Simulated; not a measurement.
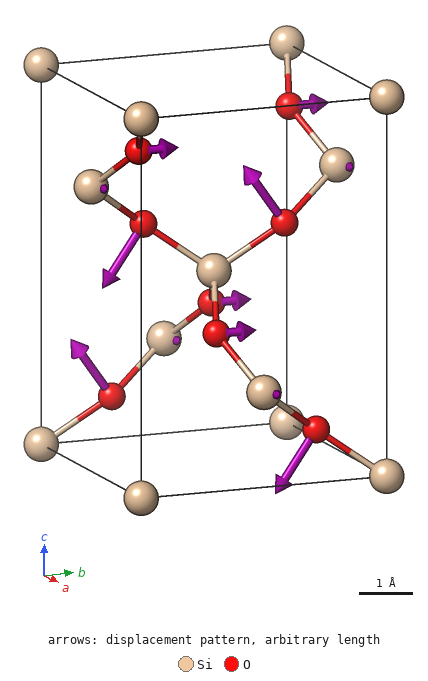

The lowest optical mode of solid SiO$_{2}$, space group I-42d (No. 122), at the zone centre. The purple arrows are the displacements of the atoms (eigenvector over the root of the mass), of arbitrary overall length and sign. A ball-and-stick model of the conventional cell (2 times the calculation's cell), seen slightly off an axis. Lengths and directions refer to the drawn axes.

The calculation used DFT PBE, scalar-relativistic, plane waves, PAW. Settings: plane-wave cutoff 420 eV; k-point mesh 6 × 6 × 6; occupations fixed; no spin polarisation.

Frequencies are those without the non-analytic (LO–TO) term.

**Is the structure stable against all modes at this point?**

Yes: this softest mode has a real frequency, and so have all others here. That speaks for this wave vector alone: the rest of the zone isn't judged here. This is the E mode (doubly degenerate; one member of the set is drawn) at 128 cm⁻¹, the lowest optical level, infrared- and Raman-active by symmetry. It mainly bends the O–Si bonds; the kinetic energy is shared as O 99 %, Si 1 %. Its infrared intensity is 0.13 (D/Å)²/amu for the set.

The PBE phonon run behind this took 19 min of wall time on one thread of AMD EPYC (Zen 3), with a peak memory of 1.1 GiB. The command was `dft run input.yaml --threads 1 --pin off --max-ram 2560MiB --backend cpu --events-out ev --progress --plain --runs-dir out`. The host was shared, so the time is rough. The program was a development build.
